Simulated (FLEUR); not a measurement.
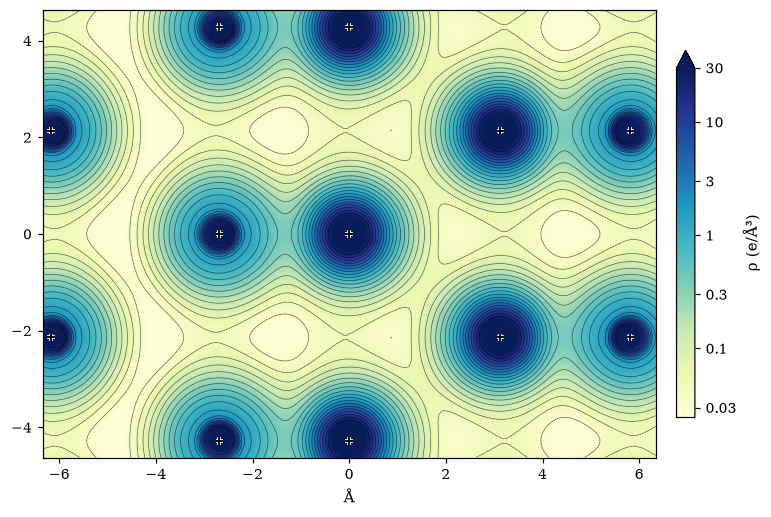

The electron density on a plane through atoms (crosses mark nuclei in the plane).

The calculation used FLEUR, Kohn-Sham DFT of a periodic cell, PBEsol, all-electron.

Candidates:
A. KTaO3, a = 3.99 Å, b = 3.99 Å, c = 3.99 Å, α = 90.00°, β = 90.00°, γ = 90.00°. Space group Pm-3m.
B. GaN, a = 3.18 Å, b = 3.18 Å, c = 5.17 Å, α = 90.00°, β = 90.00°, γ = 120.00°. Space group P6₃mc.
C. PbS, a = 4.16 Å, b = 11.98 Å, c = 4.28 Å, α = 90.00°, β = 90.00°, γ = 90.00°. Space group Cmcm; a cell that goes back to a database of computed crystals (as listed there, or changed since), not necessarily the ambient phase.

Which system is this?

Answer. Candidate C: PbS on the (100) plane of the conventional cell, which holds Pb and S. Pb–S (2.69 Å): ρ is about 0.38 e/Å³ halfway.

Timing: 3 timed runs behind this (inputs of 4 to 5 atoms) took 90 s to 2.6 min of wall time each, on 4 MPI ranks of various AMD EPYC and Intel Xeon processors. The hosts were shared, so the times are rough.
